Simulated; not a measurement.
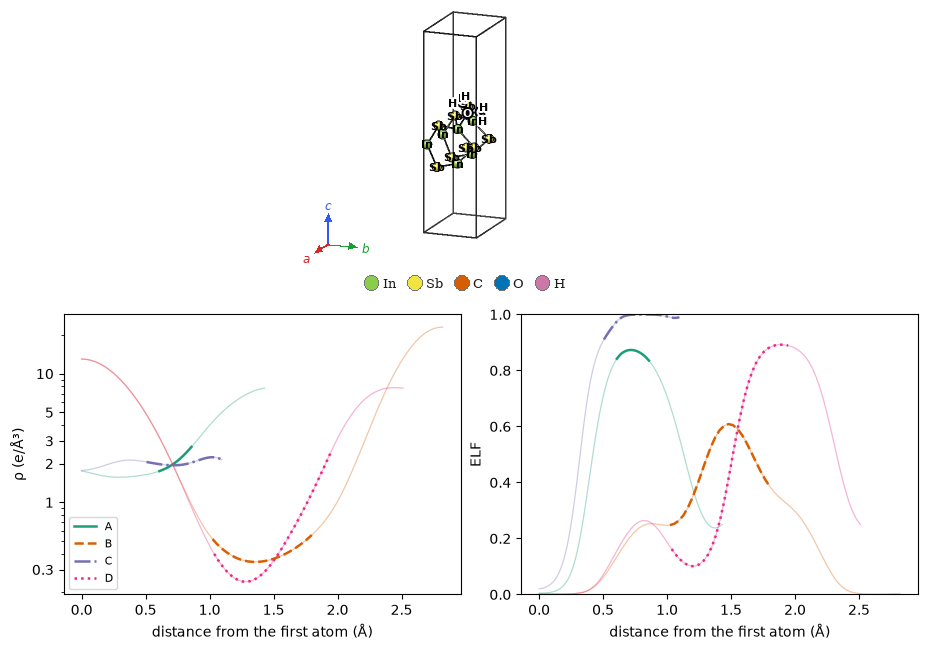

The picture shows: In6Sb6H6C2O (slab). Valence charge density (pseudo) and ELF along straight lines between neighbouring atoms. Thin, pale parts lie inside the atomic spheres. The structure is drawn too.

Relaxed with some atoms held in place (force components of up to 0.8 eV/Å remain on those).

These are results of DFT PBE+D3(BJ), scalar-relativistic, plane waves, PAW, not measurements.

The density is the valence pseudo-density of a PAW calculation; it isn't the true density close to the nuclei.

Which curve belongs to which contact (C–H, C–O, In–O and In–Sb)? The first atom named is at distance zero.

Curve A: C–O (1.43 Å): the density is about 2 e/Å³ at the midpoint; the ELF peaks at about 0.85 between the atoms, as expected for a polar covalent bond. Curve B: In–Sb (2.82 Å): ρ is about 0.35 e/Å³ halfway; the ELF reaches about 0.60 near the midpoint. Curve C: C–H (1.10 Å): ρ is about 2 e/Å³ halfway; the ELF climbs to about 1 towards the hydrogen, as it does in any bond to H (a covalent bond by its length). Curve D: In–O (2.51 Å): ρ at the midpoint is about 0.24 e/Å³; the ELF is about 0.10 at the midpoint (no localised pair shows between them).

The PBE+D3(BJ) relaxation behind this (21 atoms in its input) took 12 min on 4 threads of Arm Neoverse V2, with a peak memory of 2.9 GiB. Command: `dft run input.yaml --threads 4 --pin off --max-ram 10240MiB --backend cpu --events-out ev --progress --plain --runs-dir out`. The host was shared, and the program was a development build.
